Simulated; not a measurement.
## A series of single points on AgI

System: AgI (Fm-3m, 2 atoms in the cell).
Method: DFT PBE, scalar-relativistic, plane waves, PAW, no spin polarisation.

The 6 runs differ only in the geometry, by an even scaling of the cell at fixed fractional positions. The structure derives from an entry of the Crystallography Open Database.

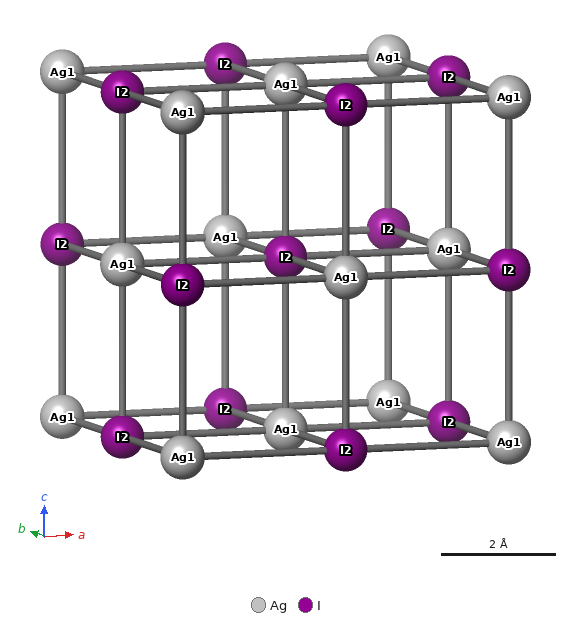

Figure 1. The structure of run 4 (ball-and-stick view of the cell 4 times as large as that of the calculation, set on its symmetry axes, seen slightly off an axis; atoms are numbered from 1 in the order of the input). An atom can appear more than once, as a periodic image.

**Input of run 4**
```yaml
crystal:
  lattice:
    - [0.0, 3.0579958139, 3.0579958139]
    - [3.0579958139, 0.0, 3.0579958139]
    - [3.0579958139, 3.0579958139, 0.0]
  atoms:
    - { symbol: Ag, position: [0.0, 0.0, 0.0] }
    - { symbol: I, position: [0.5, 0.5, 0.5] }
basis:
  ecutwfc: 420
  ecutrho_ratio: 4
kpoints:
  mp_grid: { grid: [10, 10, 10] }
hamiltonian:
  xc: pbe
scf:
  occupations: { method: gaussian, width: 0.05 }
output:
  forces: true
  stress: true
  eigenvalues: true
```

Command:
```bash
dft run input.yaml --threads 2 --pin off --max-ram 2662MiB --backend cpu --events-out ev --progress --plain --runs-dir out
```

Lattice vectors (Å) and fractional positions of run 4:
```
   0.000000    3.057996    3.057996
   3.057996    0.000000    3.057996
   3.057996    3.057996    0.000000
Ag  0.000000  0.000000  0.000000
I   0.500000  0.500000  0.500000
```

Run 3 differs from it as follows:
```diff
-    - [0.0, 3.0579958139, 3.0579958139]
-    - [3.0579958139, 0.0, 3.0579958139]
-    - [3.0579958139, 3.0579958139, 0.0]
+    - [0.0, 3.052500827, 3.052500827]
+    - [3.052500827, 0.0, 3.052500827]
+    - [3.052500827, 3.052500827, 0.0]
```

**Results, with one run withheld**

| run | volume per atom (Å³) | free energy per atom, from the lowest run given (meV) | pressure (GPa) | gap on the mesh (eV) |
| --- | --- | --- | --- | --- |
| 1 | 28.013 | 5.62 | 1.60 | 0.61 |
| 2 | 28.194 | 3.97 | 1.32 | 0.63 |
| 3 | 28.442 | ? | ? | ? |
| 4 | 28.596 | 1.36 | 0.75 | 0.67 |
| 5 | 29.180 | 0.00 | 0.01 | 0.72 |
| 6 | 29.764 | 1.16 | −0.64 | 0.77 |

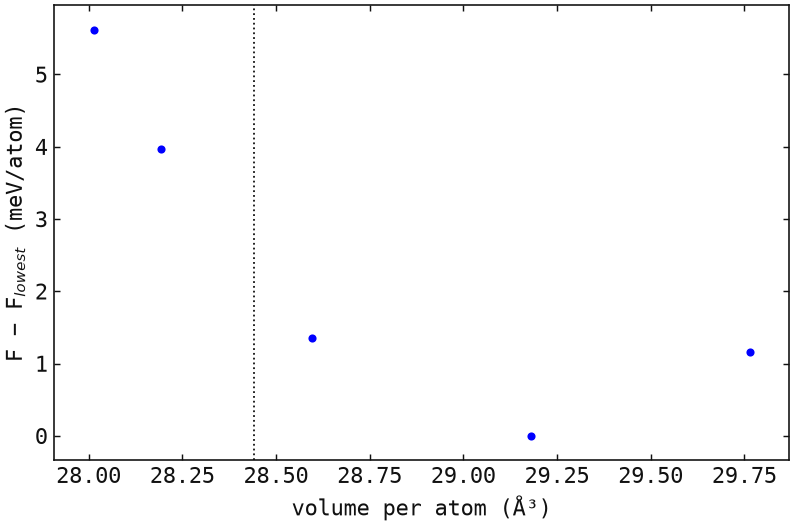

Figure 2. Free energy per atom of the runs given; the dotted line marks run 3.

Fit the runs given and predict run 3.

A cubic polynomial in V^(−2/3) (the Birch–Murnaghan form), fitted to the 5 runs given, misses them by under 0.01 meV per atom. With x = V^(−2/3) − 0.10659 Å⁻², it reads F = 0.78677 + 1430.8 x + 6.5566e+05 x² + 6.0084e+06 x³ (meV per atom). At run 3 it gives 2.19 meV per atom, and the run itself gives 2.19. The slope of the fit gives a pressure −dF/dV of 0.97 GPa there, and the run prints 0.97 GPa. The fit has its minimum at 29.190 Å³ per atom, where V d²F/dV² gives 34.5 GPa: the bulk modulus at this level, since symmetry fixes the shape and the positions. The gap on the mesh goes, without turning, from 0.61 eV in run 1 to 0.77 eV in run 6; run 3 has 0.65 eV. These are gaps of this functional on this mesh, which can miss the band edges; they aren't the measured gap.

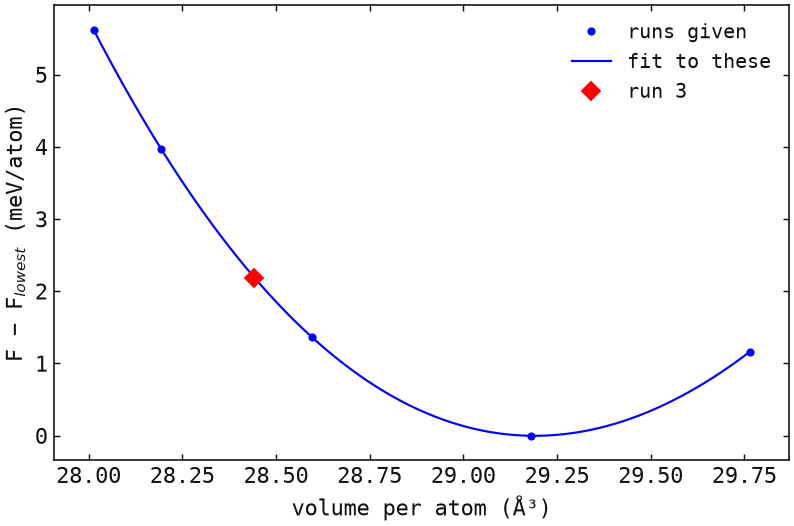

Figure 3. The fit and the withheld run.

**Output, shortened to warnings, some set-up lines, iterations and results (run 3)**
```
Basis set: ecut = 420 eV, 1139 PW (Γ), exchange–correlation on 60×60×60 points (8 copies of the dense FFT grid, shifted against one another)
Symmetry: 48 space group operations
k-points: 47 of 1000
Initial density: superposition of atomic densities (neutral atoms: chi_scale 0, normalization atom), corrected by the library's trained network
[...]
SCF iter   1: F=—  HF=-15103.815203 eV  |F-HF|=—  |Δ(HF+E_count)|=         —  Δρ=7.83e-4  dr2=6.10e-4  ethr=1.77e-3  ⟨swp⟩=6.2  Hψ=4917  notcnv=0
SCF iter   2: F=—  HF=-15103.814834 eV  |F-HF|=—  |Δ(HF+E_count)|=   3.69e-4  Δρ=3.51e-4  dr2=6.08e-5  ethr=1.69e-6  ⟨swp⟩=3.5  Hψ=2479  notcnv=0
SCF iter   3: F=—  HF=-15103.814862 eV  |F-HF|=—  |Δ(HF+E_count)|=   2.83e-5  Δρ=2.03e-4  dr2=1.79e-5  ethr=1.69e-7  ⟨swp⟩=2.0  Hψ=1833  notcnv=0
SCF iter   4: F=—  HF=-15103.814867 eV  |F-HF|=—  |Δ(HF+E_count)|=   5.28e-6  Δρ=6.97e-5  dr2=1.29e-6  ethr=4.98e-8  ⟨swp⟩=2.0  Hψ=1421  notcnv=0
SCF iter   5: F=-15103.814874 eV  HF=-15103.814874 eV  |F-HF|=8.10e-8  |Δ(HF+E_count)|=   6.73e-6  Δρ=7.70e-6  dr2=2.17e-8  ethr=3.60e-9  ⟨swp⟩=2.0  Hψ=1457  notcnv=0
SCF iter   6: F=-15103.814874 eV  HF=-15103.814874 eV  |F-HF|=1.11e-9  |Δ(HF+E_count)|=   9.68e-8  Δρ=1.17e-6  dr2=3.41e-10  ethr=6.02e-11  ⟨swp⟩=3.2  Hψ=4302  notcnv=0
SCF 1 converged in 6 iterations: F = -15103.814874 eV  dr2 = 3.41e-10
SCF converged after 6 iterations
Free energy (F): -15103.814874 eV
Harris-Foulkes:  -15103.814874 eV  (|F-HF|=1.11e-9)
Internal energy: -15103.814874 eV  (E = F + TS)
E sigma→0 (E₀):  -15103.814874 eV
Fermi energy:    9.678768 eV
--- Per-component energies (eV) ---
  E_band       = -687.885632
  E_kinetic    = 716.868830
  E_local      = -4667.994033  (includes V_loc(G=0)·N_el)
  E_nonlocal   = -7.818103
  E_hartree    = 2232.331750
  E_xc         = -311.437429
  E_vxc        = -361.455684  (∫ρ·V_xc dr)
  E_paw        = -8720.957041  (= ΣΔE_a)
  E_vpaw       = -832.150719  (= ΣTr[D̂ρ^β])
  E_aug_tail   = 0.000303  (compensation charges beyond the density's cutoff)
  E_ewald      = -4344.809150
  E_smearing   = -0.000000  (= −TS)
  E_closure    = 0.000000  (closes the sum)
  Σ components = -15103.814874   (vs F -15103.814874, Δ=0.00e0)
--- Forces (eV/Å), atoms counted from 1 ---
  atom   1  Ag    -0.00000000    -0.00000000    -0.00000000
  atom   2  I      0.00000000    -0.00000000    -0.00000000
  max |Σ_I F_I| component: 6.02e-29 eV/Å
--- Stress (GPa, compression-positive) ---
        0.965433      -0.000000      -0.000000
       -0.000000       0.965433       0.000000
        0.000000      -0.000000       0.965433
  P = ⅓ Tr σ = 0.9654 GPa (9.654 kbar)
```

Timing: 6 timed runs behind this (PBE single point; inputs of 2 atoms) needed 1.3 to 1.4 s of wall time each (median 1.4 s), on 2 threads of Arm Neoverse V2. The hosts were shared, and the program was a development build.
